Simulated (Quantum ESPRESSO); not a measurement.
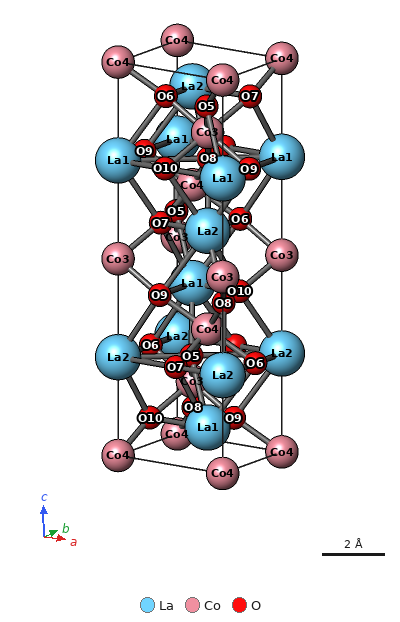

*The structure as given in the input (ball-and-stick view of the cell 3 times as large as that of the calculation, set on its symmetry axes, seen slightly off an axis; atoms are numbered from 1 in the order of the input).*

Run report: LaCoO₃, band-structure run (part 1 of 4)

LaCoO₃ (R-3c, 10 atoms in the cell), computed with Kohn-Sham DFT of a periodic cell, PBE, SG15 PBE 1.2, spin-polarised (Quantum ESPRESSO 7.5).

The structure derives from an entry of the Crystallography Open Database. The run did not end well.

## The input
```
&CONTROL
  calculation = 'scf'
  prefix = 'pwscf'
  outdir = './tmp'
  pseudo_dir = './pseudo'
  tprnfor = .true.
  tstress = .true.
  disk_io = 'low'
/
&SYSTEM
  ibrav = 0
  A = 5.3416
  nat = 10
  ntyp = 3
  ecutwfc = 70
  nbnd = 63
  occupations = 'smearing'
  smearing = 'fd'
  degauss = 0.00367493
  nspin = 2
  starting_magnetization(1) = 0
  starting_magnetization(2) = 0.1176
  starting_magnetization(3) = 0
/
&ELECTRONS
  conv_thr = 2d-09
  electron_maxstep = 120
  mixing_beta = 0.3
/
ATOMIC_SPECIES
La   138.9055 La_ONCV_PBE-1.2.upf
Co    58.9332 Co_ONCV_PBE-1.2.upf
O     15.9990 O_ONCV_PBE-1.2.upf
CELL_PARAMETERS alat
   0.5074631697    0.2929839976    0.8103341956
  -0.5074631697    0.2929839976    0.8103341956
   0.0000000000   -0.5859679953    0.8103341956
ATOMIC_POSITIONS alat
La     0.0000000000    0.0000000000    1.8232519401
La     0.0000000000    0.0000000000    0.6077506467
Co     0.0000000000    0.0000000000    1.2155012934
Co     0.0000000000    0.0000000000    0.0000000000
O      0.2272673806   -0.1923293453    1.4180848423
O     -0.2801957892   -0.1006546524    1.4180848423
O      0.0529284086    0.2929839976    1.4180848423
O     -0.2272673806    0.1923293452    1.0129177445
O      0.2801957892    0.1006546524    1.0129177445
O     -0.0529284086   -0.2929839976    1.0129177445
K_POINTS automatic
6 6 6 0 0 0
```

## File bands.in
```
&CONTROL
  calculation = 'bands'
  prefix = 'pwscf'
  outdir = './tmp'
  pseudo_dir = './pseudo'
  disk_io = 'low'
  verbosity = 'high'
/
&SYSTEM
  ibrav = 0
  A = 5.3416
  nat = 10
  ntyp = 3
  ecutwfc = 70
  nbnd = 63
  occupations = 'smearing'
  smearing = 'fd'
  degauss = 0.00367493
  nspin = 2
  starting_magnetization(1) = 0
  starting_magnetization(2) = 0.1176
  starting_magnetization(3) = 0
/
&ELECTRONS
  conv_thr = 1d-08
  electron_maxstep = 120
  mixing_beta = 0.3
  diago_full_acc = .true.
/
ATOMIC_SPECIES
La   138.9055 La_ONCV_PBE-1.2.upf
Co    58.9332 Co_ONCV_PBE-1.2.upf
O     15.9990 O_ONCV_PBE-1.2.upf
CELL_PARAMETERS alat
   0.5074631697    0.2929839976    0.8103341956
  -0.5074631697    0.2929839976    0.8103341956
   0.0000000000   -0.5859679953    0.8103341956
ATOMIC_POSITIONS alat
La     0.0000000000    0.0000000000    1.8232519401
La     0.0000000000    0.0000000000    0.6077506467
Co     0.0000000000    0.0000000000    1.2155012934
Co     0.0000000000    0.0000000000    0.0000000000
O      0.2272673806   -0.1923293453    1.4180848423
O     -0.2801957892   -0.1006546524    1.4180848423
O      0.0529284086    0.2929839976    1.4180848423
O     -0.2272673806    0.1923293452    1.0129177445
O      0.2801957892    0.1006546524    1.0129177445
O     -0.0529284086   -0.2929839976    1.0129177445
K_POINTS crystal
60
 0.0000000000  0.0000000000  0.0000000000 1
 0.0714285714  0.0000000000  0.0000000000 1
 0.1428571429  0.0000000000  0.0000000000 1
 0.2142857143  0.0000000000  0.0000000000 1
 0.2857142857  0.0000000000  0.0000000000 1
 0.3571428571  0.0000000000  0.0000000000 1
 0.4285714286  0.0000000000  0.0000000000 1
 0.5000000000  0.0000000000  0.0000000000 1
 0.5000000000  0.0423028051 -0.0423028051 1
 0.5000000000  0.0846056103 -0.0846056103 1
 0.5000000000  0.1269084154 -0.1269084154 1
 0.5000000000  0.1692112205 -0.1692112205 1
 0.5000000000  0.2115140257 -0.2115140257 1
 0.5000000000  0.2538168308 -0.2538168308 1
 0.7461831692  0.5000000000  0.2538168308 1
 0.7051526410  0.5000000000  0.2948473590 1
 0.6641221128  0.5000000000  0.3358778872 1
 0.6230915846  0.5000000000  0.3769084154 1
 0.5820610564  0.5000000000  0.4179389436 1
 0.5410305282  0.5000000000  0.4589694718 1
 0.5000000000  0.5000000000  0.5000000000 1
 0.4375000000  0.4375000000  0.4375000000 1
 0.3750000000  0.3750000000  0.3750000000 1
 0.3125000000  0.3125000000  0.3125000000 1
 0.2500000000  0.2500000000  0.2500000000 1
 0.1875000000  0.1875000000  0.1875000000 1
 0.1250000000  0.1250000000  0.1250000000 1
 0.0625000000  0.0625000000  0.0625000000 1
 0.0000000000  0.0000000000  0.0000000000 1
 0.0376908415  0.0000000000 -0.0376908415 1
 0.0753816831  0.0000000000 -0.0753816831 1
 0.1130725246  0.0000000000 -0.1130725246 1
 0.1507633662  0.0000000000 -0.1507633662 1
 0.1884542077  0.0000000000 -0.1884542077 1
 0.2261450492  0.0000000000 -0.2261450492 1
 0.2638358908  0.0000000000 -0.2638358908 1
 0.3015267323  0.0000000000 -0.3015267323 1
 0.3392175739  0.0000000000 -0.3392175739 1
 0.3769084154  0.0000000000 -0.3769084154 1
 0.6230915846  0.3769084154  0.0000000000 1
 0.5820610564  0.4179389436  0.0000000000 1
 0.5410305282  0.4589694718  0.0000000000 1
 0.5000000000  0.5000000000  0.0000000000 1
 0.5410305282  0.5410305282  0.0846056103 1
 0.5820610564  0.5820610564  0.1692112205 1
 0.6230915846  0.6230915846  0.2538168308 1
 0.6025763205  0.6025763205  0.2948473590 1
 0.5820610564  0.5820610564  0.3358778872 1
 0.5615457923  0.5615457923  0.3769084154 1
 0.5410305282  0.5410305282  0.4179389436 1
 0.5205152641  0.5205152641  0.4589694718 1
 0.5000000000  0.5000000000  0.5000000000 1
 0.5000000000  0.0000000000  0.0000000000 1
 0.5351690242  0.0538440593  0.0538440593 1
 0.5703380483  0.1076881187  0.1076881187 1
 0.6055070725  0.1615321780  0.1615321780 1
 0.6406760967  0.2153762374  0.2153762374 1
 0.6758451209  0.2692202967  0.2692202967 1
 0.7110141450  0.3230643561  0.3230643561 1
 0.7461831692  0.3769084154  0.3769084154 1
```

Run on 2 threads of Arm Neoverse V2, 24 GiB of memory available, shared host.

Launched with:
```bash
OMP_NUM_THREADS=1 mpirun -n 2 pw.x -nk 2 -in pw.in > pw.out
OMP_NUM_THREADS=1 mpirun -n 2 pw.x -nk 2 -in bands.in > bands.out
```

## Log
```
This program is part of the open-source Quantum ESPRESSO suite
     for quantum simulation of materials; please cite
         "P. Giannozzi et al., J. Phys.:Condens. Matter 21 395502 (2009);
         "P. Giannozzi et al., J. Phys.:Condens. Matter 29 465901 (2017);
         "P. Giannozzi et al., J. Chem. Phys. 152 154105 (2020);
          URL
     in publications or presentations arising from this work. More details at

     Message from routine setup:
     using ibrav=0 with symmetry is DISCOURAGED, use correct ibrav instead

     K-points division:     npool     =       2
     Subspace diagonalization in iterative solution of the eigenvalue problem:
     a serial algorithm will be used

     G-vector sticks info
     --------------------
     sticks:   dense  smooth     PW     G-vecs:    dense   smooth      PW
     Sum        1981    1981    575                58807    58807    9161

     Using Slab Decomposition

     bravais-lattice index     =            0
     lattice parameter (alat)  =      10.0942  a.u.
     unit-cell volume          =     743.4890 (a.u.)^3
     number of atoms/cell      =           10
     number of atomic types    =            3
     number of electrons       =        92.00
     number of Kohn-Sham states=           63
     kinetic-energy cutoff     =      70.0000  Ry
     charge density cutoff     =     280.0000  Ry
     scf convergence threshold =      2.0E-09
     mixing beta               =       0.3000
     number of iterations used =            8  plain     mixing
     Exchange-correlation= PBE
                           (   1   4   3   4   0   0   0)

     celldm(1)=  10.094161  celldm(2)=   0.000000  celldm(3)=   0.000000
     celldm(4)=   0.000000  celldm(5)=   0.000000  celldm(6)=   0.000000

     crystal axes: (cart. coord. in units of alat)
               a(1) = (   0.507463   0.292984   0.810334 )
               a(2) = (  -0.507463   0.292984   0.810334 )
               a(3) = (   0.000000  -0.585968   0.810334 )

     reciprocal axes: (cart. coord. in units 2 pi/alat)
               b(1) = (  0.985293  0.568859  0.411353 )
               b(2) = ( -0.985293  0.568859  0.411353 )
               b(3) = (  0.000000 -1.137719  0.411353 )

     PseudoPot. # 1 for La read from file:
     La_ONCV_PBE-1.2.upf
     Pseudo is Norm-conserving, Zval = 11.0
     Generated using ONCVPSP code by D. R. Hamann
     Using radial grid of  602 points,  8 beta functions with:
                l(1) =   0
                l(2) =   0
                l(3) =   1
                l(4) =   1
                l(5) =   2
                l(6) =   2
                l(7) =   3
                l(8) =   3

     PseudoPot. # 2 for Co read from file:
     Co_ONCV_PBE-1.2.upf
     Pseudo is Norm-conserving, Zval = 17.0
     Generated using ONCVPSP code by D. R. Hamann
     Using radial grid of  602 points,  6 beta functions with:
                l(1) =   0
                l(2) =   0
                l(3) =   1
                l(4) =   1
                l(5) =   2
                l(6) =   2

     PseudoPot. # 3 for O  read from file:
     O_ONCV_PBE-1.2.upf
     Pseudo is Norm-conserving, Zval =  6.0
     Generated using ONCVPSP code by D. R. Hamann
     Using radial grid of  602 points,  4 beta functions with:
                l(1) =   0
                l(2) =   0
                l(3) =   1
                l(4) =   1

     atomic species   valence    mass     pseudopotential
     La               11.00   138.90550     La( 1.00)
     Co               17.00    58.93320     Co( 1.00)
     O                 6.00    15.99900     O ( 1.00)

     Starting magnetic structure
     atomic species   magnetization
     La              0.000
     Co              0.118
     O               0.000

     12 Sym. Ops., with inversion, found ( 6 have fractional translation)

   Cartesian axes

     site n.     atom                  positions (alat units)
         1        La     tau(   1) = (   0.0000000   0.0000000   1.8232519  )
         2        La     tau(   2) = (   0.0000000   0.0000000   0.6077506  )
         3        Co     tau(   3) = (   0.0000000   0.0000000   1.2155013  )
         4        Co     tau(   4) = (   0.0000000   0.0000000   0.0000000  )
         5        O      tau(   5) = (   0.2272674  -0.1923293   1.4180848  )
         6        O      tau(   6) = (  -0.2801958  -0.1006547   1.4180848  )
         7        O      tau(   7) = (   0.0529284   0.2929840   1.4180848  )
         8        O      tau(   8) = (  -0.2272674   0.1923293   1.0129177  )
         9        O      tau(   9) = (   0.2801958   0.1006547   1.0129177  )
        10        O      tau(  10) = (  -0.0529284  -0.2929840   1.0129177  )

     number of k points=    32  Fermi-Dirac smearing, width (Ry)=  0.0037
                       cart. coord. in units 2pi/alat
        k(    1) = (   0.0000000   0.0000000   0.0000000), wk =   0.0046296
        k(    2) = (   0.0000000  -0.1896198   0.0685588), wk =   0.0277778
        k(    3) = (   0.0000000  -0.3792395   0.1371176), wk =   0.0277778
        k(    4) = (   0.0000000   0.5688593  -0.2056765), wk =   0.0138889
        k(    5) = (  -0.1642155  -0.0948099   0.1371176), wk =   0.0277778
        k(    6) = (  -0.1642155  -0.2844296   0.2056765), wk =   0.0555556
        k(    7) = (  -0.1642155   0.6636692  -0.1371176), wk =   0.0555556
        k(    8) = (  -0.1642155   0.4740494  -0.0685588), wk =   0.0555556
        k(    9) = (  -0.1642155   0.2844296   0.0000000), wk =   0.0277778
        k(   10) = (  -0.3284311  -0.1896198   0.2742353), wk =   0.0277778
        k(   11) = (  -0.3284311   0.7584790  -0.0685588), wk =   0.0555556
        k(   12) = (  -0.3284311   0.5688593   0.0000000), wk =   0.0277778
        k(   13) = (   0.4926466   0.2844296  -0.4113529), wk =   0.0138889
        k(   14) = (   0.0000000   0.0000000   0.2056765), wk =   0.0092593
        k(   15) = (   0.0000000  -0.1896198   0.2742353), wk =   0.0277778
        k(   16) = (   0.0000000   0.7584790  -0.0685588), wk =   0.0277778
        k(   17) = (   0.0000000   0.5688593   0.0000000), wk =   0.0277778
        k(   18) = (   0.0000000   0.3792395   0.0685588), wk =   0.0277778
        k(   19) = (  -0.1642155  -0.0948099   0.3427941), wk =   0.0277778
        k(   20) = (  -0.1642155   0.8532889   0.0000000), wk =   0.0555556
        k(   21) = (  -0.1642155   0.6636692   0.0685588), wk =   0.0555556
        k(   22) = (  -0.1642155   0.4740494   0.1371176), wk =   0.0555556
        k(   23) = (   0.6568621   0.3792395  -0.3427941), wk =   0.0277778
        k(   24) = (   0.6568621   0.1896198  -0.2742353), wk =   0.0555556
        k(   25) = (   0.6568621  -0.0000000  -0.2056765), wk =   0.0277778
        k(   26) = (   0.4926466   0.2844296  -0.2056765), wk =   0.0277778
        k(   27) = (   0.0000000   0.0000000   0.4113529), wk =   0.0092593
        k(   28) = (   0.0000000   0.9480988   0.0685588), wk =   0.0277778
        k(   29) = (   0.0000000   0.7584790   0.1371176), wk =   0.0277778
        k(   30) = (   0.8210776   0.4740494  -0.2742353), wk =   0.0277778
        k(   31) = (   0.8210776   0.2844296  -0.2056765), wk =   0.0277778
        k(   32) = (  -0.0000000   0.0000000  -0.6170294), wk =   0.0046296

     Dense  grid:    58807 G-vectors     FFT dimensions: (  54,  54,  54)

     Generating pointlists ...
     new r_m :   0.1875 (alat units)  1.8926 (a.u.) for type    1
     new r_m :   0.1485 (alat units)  1.4995 (a.u.) for type    2
     new r_m :   0.1485 (alat units)  1.4995 (a.u.) for type    3

     Initial potential from superposition of free atoms

     starting charge      91.3181, renormalised to      92.0000
     Starting wfcs are random

     Self-consistent Calculation

     iteration #  1     ecut=    70.00 Ry     beta= 0.30
     Davidson diagonalization with overlap
     ethr =  1.00E-02,  avg # of iterations = 14.8

     total energy              =    -861.61790683 Ry
     estimated scf accuracy    <       2.71120016 Ry

     total magnetization       =     3.78 Bohr mag/cell
     absolute magnetization    =     3.82 Bohr mag/cell

     iteration #  2     ecut=    70.00 Ry     beta= 0.30
     Davidson diagonalization with overlap
     ethr =  2.95E-03,  avg # of iterations =  2.5

     total energy              =    -862.08927897 Ry
     estimated scf accuracy    <       0.75317882 Ry

     total magnetization       =     2.61 Bohr mag/cell
     absolute magnetization    =     2.74 Bohr mag/cell

     iteration #  3     ecut=    70.00 Ry     beta= 0.30
     Davidson diagonalization with overlap
     ethr =  8.19E-04,  avg # of iterations =  5.9

     total energy              =    -862.22524086 Ry
     estimated scf accuracy    <       0.09980567 Ry

     total magnetization       =     3.15 Bohr mag/cell
     absolute magnetization    =     3.26 Bohr mag/cell

     iteration #  4     ecut=    70.00 Ry     beta= 0.30
     Davidson diagonalization with overlap
     ethr =  1.08E-04,  avg # of iterations = 10.3

     total energy              =    -862.25339889 Ry
     estimated scf accuracy    <       0.02734897 Ry

     total magnetization       =     3.02 Bohr mag/cell
     absolute magnetization    =     3.15 Bohr mag/cell

     iteration #  5     ecut=    70.00 Ry     beta= 0.30
     Davidson diagonalization with overlap
     ethr =  2.97E-05,  avg # of iterations =  3.1

     total energy              =    -862.25687402 Ry
     estimated scf accuracy    <       0.00543332 Ry

     total magnetization       =     3.06 Bohr mag/cell
     absolute magnetization    =     3.21 Bohr mag/cell

     iteration #  6     ecut=    70.00 Ry     beta= 0.30
     Davidson diagonalization with overlap
     ethr =  5.91E-06,  avg # of iterations =  4.4

     total energy              =    -862.25812301 Ry
     estimated scf accuracy    <       0.00055468 Ry

     total magnetization       =     3.01 Bohr mag/cell
     absolute magnetization    =     3.17 Bohr mag/cell

     iteration #  7     ecut=    70.00 Ry     beta= 0.30
     Davidson diagonalization with overlap
     c_bands:  2 eigenvalues not converged
     c_bands:  4 eigenvalues not converged
     ethr =  6.03E-07,  avg # of iterations =  5.1

     total energy              =    -862.25823522 Ry
     estimated scf accuracy    <       0.00032663 Ry

     total magnetization       =     3.00 Bohr mag/cell
     absolute magnetization    =     3.17 Bohr mag/cell

     iteration #  8     ecut=    70.00 Ry     beta= 0.30
     Davidson diagonalization with overlap
     ethr =  3.55E-07,  avg # of iterations =  2.7

     total energy              =    -862.25829512 Ry
     estimated scf accuracy    <       0.00013082 Ry

     total magnetization       =     3.00 Bohr mag/cell
     absolute magnetization    =     3.17 Bohr mag/cell

     iteration #  9     ecut=    70.00 Ry     beta= 0.30
     Davidson diagonalization with overlap
     ethr =  1.42E-07,  avg # of iterations =  3.0

     total energy              =    -862.25846180 Ry
     estimated scf accuracy    <       0.00002406 Ry

     total magnetization       =     2.98 Bohr mag/cell
     absolute magnetization    =     3.16 Bohr mag/cell
```

The PBE band structure behind this (10 atoms in its input) lasted 13 min of wall time on 2 MPI ranks of Arm Neoverse V2. The machine was shared, so the time is rough.
